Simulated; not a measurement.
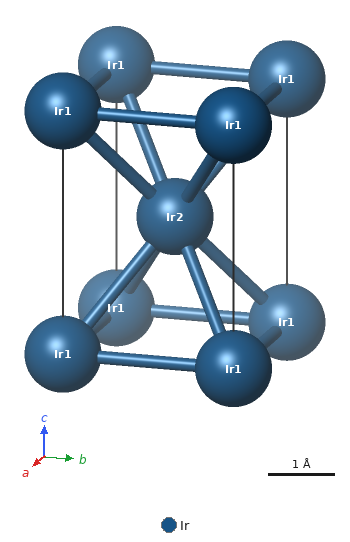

Fig. 1: The structure (ball-and-stick view of the reduced cell, seen slightly off an axis; atoms are numbered from 1 in the order of the input). Near neighbours in the crystal (not all of them lie inside the picture): Ir has 12 Ir at 2.72 Å.

Run report: Ir, single-point calculation

- system: Ir (2 atoms in the cell)
- method: DFT, r2SCAN, plane waves, PAW, no spin polarisation

The structure derives from a Materials Project entry. Figures and captions count atoms from 1; the log counts them from 0 in places.

The input
```yaml
crystal:
  lattice:
    - [3.8492788677, 0.0, -1.0e-10]
    - [0.0, 3.8492788677, 0.0]
    - [-1.9246394338, 0.0, 1.9198889802]
  atoms:
    - { symbol: Ir, position: [0.0, 0.0, 0.0] }
    - { symbol: Ir, position: [0.5, 0.5, 0.0] }
kpoints:
  mp_grid: { grid: [9, 9, 18] }
hamiltonian:
  xc: r2scan
scf:
  occupations: { method: tetrahedron }
  convergence: { dr2_threshold: 1.0e-11 }
output:
  forces: true
  eigenvalues: true
  stress: true
accuracy: high
```

Hardware: 8 threads of Intel Xeon @ 2.70GHz, 189 GiB of memory available, shared host.

Launch command:
```bash
dft run input.yaml --threads 8 --pin off --max-ram 20480MiB --backend cpu --events-out ev --progress --plain --runs-dir out
```

Output
```
Warning: output.forces, output.stress, relax.cell or npt_langevin: where a Kohn–Sham band that disperses or a degenerate level is filled in part under the method tetrahedron, the forces or the stress that this run publishes need not agree with its energy (scf.occupations.method in the input reference, under Limitations); prefer a smearing scheme for the forces or the stress
Engine: dft, x86_64-unknown-linux-gnu
Pseudopotentials: kind: paw
Pseudopotential: Ir, paw, valence charge 17, recommended cutoff 500 eV (meta_gga), Ir.paw
Functional definition: r2SCAN
  parameter k0 = 0.174
  parameter k1 = 0.065
  parameter a1 = 4.9479
  exchange = r2scan_x(k0 = k0, k1 = k1, a1 = a1)
  correlation = r2scan_c
Crystal: 2 atoms, lattice volume = 28.447 Å³
Basis set: ecut = 500 eV, 699 PW (Γ), exchange–correlation on 180×180×120 points (125 copies of the dense FFT grid, shifted against one another)
Bands: 21, of which v1, the nominal top of the filled ones, is band 17 counted from 1 (16 counted from 0)
Symmetry: 16 space group operations
Space group: I4/mmm (ITA 139), of the structure as read, at distance tolerance 3.1e-5 Å
k-points: 250 of 1458
Non-local potential: Ir, projectors of the file, l = 0: 3, l = 1: 2, l = 2: 2, l = 3: 1
PAW form: soft (Blöchl's): semilocal exchange-correlation on the pseudo side does not see the compensation charge
PAW frozen core: Ir, regenerated for the run's functional (the file was generated under x = pbe(κ = 0.804, μ = 0.2195149727645171), c = pbe(β = 0.06672455060314922))
PAW one-centre angular grid: Ir, 590 points (default); XC on 160 Gauss nodes
Initial density: superposition of atomic densities (neutral atoms: chi_scale 0, normalization atom), corrected by the library's trained network
Initial wavefunctions: pseudopotential atomic-orbital guess
Functional: x = r2scan, c = r2scan; τ floored in thin density (d = 2e-4 eV/Å³)
SCF iter   1: F=—  HF=-23897.389501 eV  |F-HF|=—  |Δ(HF+E_count)|=         —  Δρ=1.09e-2  dr2=1.38e-2  dr2_τ=7.35e-2  ethr=1.77e-3  ⟨swp⟩=5.2  Hψ=21436  notcnv=0
preconditioner: auto → none  [metal: no gap  n_scr=6 (ndim 8)  ℏωp=29.5 eV  f_vac=0.000  sad-step TF]
SCF iter   2: F=—  HF=-23897.443934 eV  |F-HF|=—  |Δ(HF+E_count)|=   5.44e-2  Δρ=6.65e-3  dr2=5.42e-3  dr2_τ=6.89e-4  ethr=4.07e-5  ⟨swp⟩=2.0  Hψ=10476  notcnv=0  defer=24
SCF iter   3: F=—  HF=-23897.444536 eV  |F-HF|=—  |Δ(HF+E_count)|=   6.02e-4  Δρ=9.57e-4  dr2=2.07e-4  dr2_τ=5.46e-5  ethr=1.59e-5  ⟨swp⟩=2.0  Hψ=8452  notcnv=0  defer=24
SCF iter   4: F=—  HF=-23897.444593 eV  |F-HF|=—  |Δ(HF+E_count)|=   5.70e-5  Δρ=1.43e-4  dr2=2.67e-6  dr2_τ=1.78e-6  ethr=6.08e-7  ⟨swp⟩=2.1  Hψ=8562  notcnv=0  defer=24
SCF iter   5: F=—  HF=-23897.444589 eV  |F-HF|=—  |Δ(HF+E_count)|=   4.27e-6  Δρ=6.22e-5  dr2=6.37e-7  dr2_τ=1.11e-7  ethr=7.86e-9  ⟨swp⟩=2.6  Hψ=9759  notcnv=0  defer=24
SCF iter   6: F=—  HF=-23897.444592 eV  |F-HF|=—  |Δ(HF+E_count)|=   3.11e-6  Δρ=1.71e-5  dr2=5.39e-8  dr2_τ=3.04e-9  ethr=1.87e-9  ⟨swp⟩=2.0  Hψ=8461  notcnv=0  defer=24
SCF iter   7: F=—  HF=-23897.444593 eV  |F-HF|=—  |Δ(HF+E_count)|=   7.72e-7  Δρ=4.69e-6  dr2=3.94e-9  dr2_τ=2.27e-10  ethr=1.58e-10  ⟨swp⟩=2.3  Hψ=8521  notcnv=0  defer=25
SCF iter   8: F=—  HF=-23897.444593 eV  |F-HF|=—  |Δ(HF+E_count)|=   2.27e-7  Δρ=1.31e-6  dr2=2.75e-10  dr2_τ=2.56e-11  ethr=1.16e-11  ⟨swp⟩=2.5  Hψ=8844  notcnv=0  defer=25
SCF iter   9: F=-23897.444593 eV  HF=-23897.444593 eV  |F-HF|=7.28e-12  |Δ(HF+E_count)|=   7.75e-8  Δρ=8.41e-8  dr2=6.65e-13  dr2_τ=1.12e-13  ethr=1.00e-12  ⟨swp⟩=4.2  Hψ=27968  notcnv=0
SCF 1 converged in 9 iterations: F = -23897.444593 eV  dr2 = 6.65e-13
  greatest PAW one-centre occupation: 1.000 electrons in one spin orbital (limit 2), on the Ir atom at site 1 (counted from 0), in its partial waves of l = 0
SCF converged after 9 iterations
Stability not checked: this state was not tested for a lower state beside it, because cold or Methfessel-Paxton smearing, or corrected tetrahedra, fill the levels in a way that the test cannot read (fill_not_monotonic; see scf.lower_state_search)
Free energy (F): -23897.444593 eV
Harris-Foulkes:  -23897.444593 eV  (|F-HF|=7.28e-12)
Internal energy: -23897.444062 eV  (E = F + TS)
E sigma→0 (E₀):  -23897.444593 eV
Entropy (-TS):   -0.000531 eV (-0.265 meV/atom)
Fermi energy:    25.374326 eV
--- Per-component energies (eV) ---
  E_band       = -206.555551
  E_kinetic    = 1246.785614
  E_local      = -2144.443486  (includes V_loc(G=0)·N_el)
  E_nonlocal   = 147.795381
  E_hartree    = 824.161089
  E_xc         = -510.919024
  E_vxc        = -667.110424  (∫ρ·V_xc dr)
  E_paw        = -18499.360818  (= ΣΔE_a)
  E_vpaw       = -479.313303  (= ΣTr[D̂ρ^β])
  E_aug_tail   = -0.000033  (compensation charges beyond the density's cutoff)
  E_vtau       = 41.408489  (kinetic-family band-sum trace: ∫τ·v_τ [+ j·A + Jᵃ·Aᵃ] dr)
  E_ewald      = -4960.828998
  E_core_change = -0.633787  (= ΣΔE_core)
  E_smearing   = -0.000531  (= −TS)
  E_closure    = -0.000000  (closes the sum)
  Σ components = -23897.444593   (vs F -23897.444593, Δ=0.00e0)
--- Forces (eV/Å), atoms counted from 1 ---
  atom   1  Ir    -0.00000000    -0.00000000     0.00000000
  atom   2  Ir    -0.00000000     0.00000000     0.00000000
  max |Σ_I F_I| component: 2.52e-29 eV/Å
--- Stress (GPa, compression-positive) ---
       -0.916030      -0.000000       0.000000
       -0.000000      -0.882979       0.000000
        0.000000       0.000000       0.038986
  P = ⅓ Tr σ = -0.5867 GPa (-5.867 kbar)
--- Band table (eV; the first three rows and the last of 250) ---
  k-point 0: bands = ["-69.5262", "-69.4290", "-26.1450", "-25.6692", "-25.6667", "-25.3622", "-25.3598", "-25.3595", "13.9537", "17.2633", "17.8399", "21.4200", "21.4217", "21.4551", "24.1002", "24.1430", "26.2421", "26.9543", "26.9872", "27.1558", "36.4282"]
  k-point 1: bands = ["-69.5233", "-69.4290", "-26.1309", "-25.6816", "-25.6702", "-25.3853", "-25.3717", "-25.3690", "14.1466", "17.4109", "17.9700", "21.3059", "21.5267", "21.5284", "23.9758", "24.1563", "25.3362", "25.9818", "26.9550", "28.8817", "35.6783"]
  k-point 2: bands = ["-69.5148", "-69.4289", "-26.0901", "-25.7244", "-25.6727", "-25.4582", "-25.3990", "-25.3963", "14.7074", "17.8268", "18.3575", "20.8982", "21.8443", "21.8460", "23.5175", "23.7202", "24.3203", "25.2713", "26.9567", "30.7093", "34.8036"]
  k-point 249: bands = ["-69.4623", "-69.4523", "-25.9605", "-25.9194", "-25.7141", "-25.6480", "-25.4894", "-25.4539", "18.3343", "18.9698", "20.1844", "20.1864", "20.5649", "21.0784", "22.7794", "23.0501", "23.5413", "24.1438", "27.4585", "28.4028", "37.5651"]
```

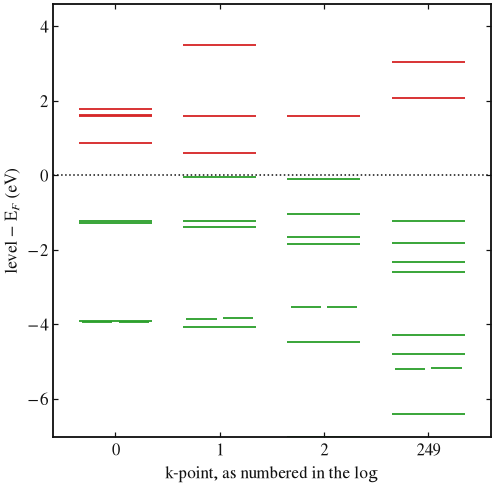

Fig. 2: Kohn–Sham levels near the Fermi level (dotted) at the few k-points that the log prints; levels within 0.02 eV of each other stand side by side. The system is metallic on the full mesh.

Summary

| quantity | value |
| --- | --- |
| outcome | converged |
| space group (tolerance 0.01 Å) | I4/mmm (139) |
| electrons treated | 34 |
| free energy | −23897.4446 eV |
| Fermi energy | 25.374 eV |
| gap on the k-point mesh | none (metallic) |
| pressure | −0.59 GPa |
| largest force (length of the vector) | under 0.001 eV/Å |
| wall time | 3.8 s (CPU time 23 s) |
| peak memory | 0.76 GiB |

Settings noted for this run: scf.convergence.dr2_threshold set to 1e-11; accuracy set to high; scf.occupations.width removed; scf.occupations.method set to tetrahedron (from gaussian); basis.ecutwfc removed. The program warns: forces and stress from tetrahedron occupations may miss the slope of the energy. Spin–orbit coupling is left out, which matters for Ir.
